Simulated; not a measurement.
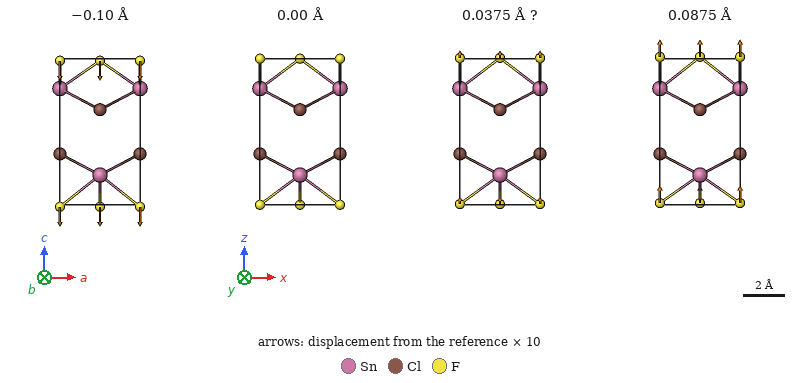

A scan of solid SnClF (P4/nmm): the whole F sublattice is shifted rigidly, along Cartesian [0 0 1], all else fixed. Style: ball-and-stick. Shown: the cell of the calculation, repeated 1 × 2 × 1 with one cell outlined, along the b axis. Orange arrows: displacements from the reference.

Level of theory: DFT PBEsol, scalar-relativistic, plane waves, PAW. Settings: plane-wave cutoff 420 eV; k-point mesh 8 × 8 × 4; occupations gaussian; smearing width 0.05 eV; no spin polarisation. Energies (free energies at the smearing named) are counted from the relaxed crystal.

```
displacement (Å)  energy change (meV/cell)
         −0.1000                      46.1
         −0.0500                      11.5
          0.0000                       0.0
          0.0125                       0.7
          0.0250                       2.9
          0.0375                         ?
          0.0625                      18.0
          0.0750                      25.9
          0.0875                      35.3
```

> One row is withheld. What is its energy?

A straight line between the two neighbours gives 7.9 meV/cell. A cubic through the four nearest rows (0.0125, 0.0250, 0.0625, 0.0750) gives, with Lagrange weights, (−0.3000)(0.7) + (1.0000)(2.9) + (0.5000)(18.0) + (−0.2000)(25.9) = 6.5 meV/cell. The calculation gives 6.5 meV/cell, so the cubic is right to the digits shown and the straight line 1.4 meV/cell too high, as the curve bends upwards here.

The whole profile:

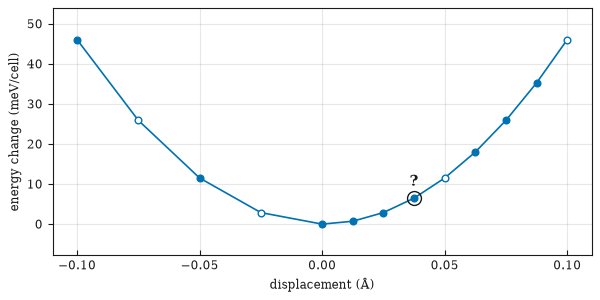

Time and hardware: 9 of the runs behind this (PBEsol single point; inputs of 6 atoms) took 26 to 35 s of wall time each (median 27 s), on one thread of Intel Xeon at 2.5 GHz (Skylake/Cascade Lake). Launch command: `dft run input.yaml --threads 1 --pin off --max-ram 2560MiB --backend cpu --events-out ev --progress --plain --runs-dir out`. The hosts were shared with other jobs. The program was a development build.
